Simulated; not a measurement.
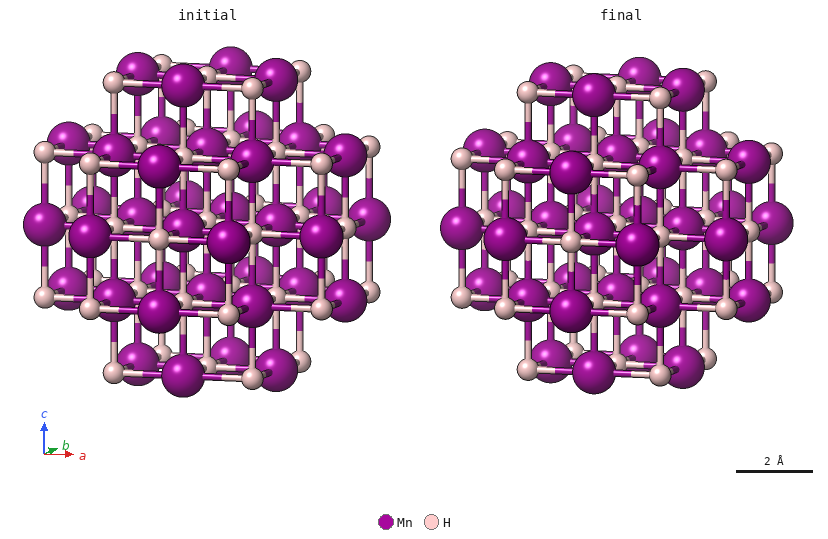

The structure of solid MnH (a generated structure, set up in Fm-3m) (coarse preliminary run) before (left) and after (right) a relaxation, at one scale.

The picture is a ball-and-stick view of the conventional cell (4 times the calculation's cell), seen slightly off an axis. Lengths and directions refer to the drawn axes.

Case: Fe → Mn on all its sites, cell and atoms relaxed.

Theory: DFT PBE, scalar-relativistic, plane waves, PAW.

The input:
```yaml
crystal:
  lattice:
    - [0.0, 1.9304033872, 1.9304033872]
    - [1.9304033872, 0.0, 1.9304033872]
    - [1.9304033872, 1.9304033872, 0.0]
  atoms:
    - { symbol: Mn, position: [0.0, 0.0, 0.0], spin: 0.72 }
    - { symbol: H, position: [0.5, 0.5, 0.5] }
basis:
  ecutwfc: 420
kpoints:
  mp_grid: { grid: [8, 8, 8] }
hamiltonian:
  xc: pbe
scf:
  occupations: { method: gaussian, width: 0.1 }
output:
  forces: true
  stress: true
  eigenvalues: true
  populations: true
magnetization:
  spin_polarized: true
relax:
  adjacent_minimum: "off"
  f_tol: 0.05
  max_steps: 60
  cell: { stress_tol: 0.5 }
```

Q: What changed between the two?

A: The atoms keep their places relative to the cell (all moves are under 0.005 Å). The drawn cell changes as follows: a = b = c 3.861 → 3.687 Å (−4.5 %); the volume changes by −12.9 %. Among the contacts that change: Mn1–Mn1 2.730 → 2.607 Å, Mn1–H2 1.930 → 1.844 Å. The space group stays Fm-3m (No. 225). After 3 accepted moves (4 points after the start) the energy has fallen by 82.1 meV per atom. All forces vanish by symmetry, so only the cell relaxes. Pressure: −23.60 GPa at the start and 0.01 GPa at the end. The SCF was repeated once at an unchanged geometry on a basis and grid sized afresh for the cell, which shifted the energy by 1.0 meV per atom at most. The program noted that the starting moments weren't kept.

Timing: the PBE cell relaxation behind this (2 atoms in its input) took 6.3 s of wall time on one thread (processor not recorded). The program was a development build.
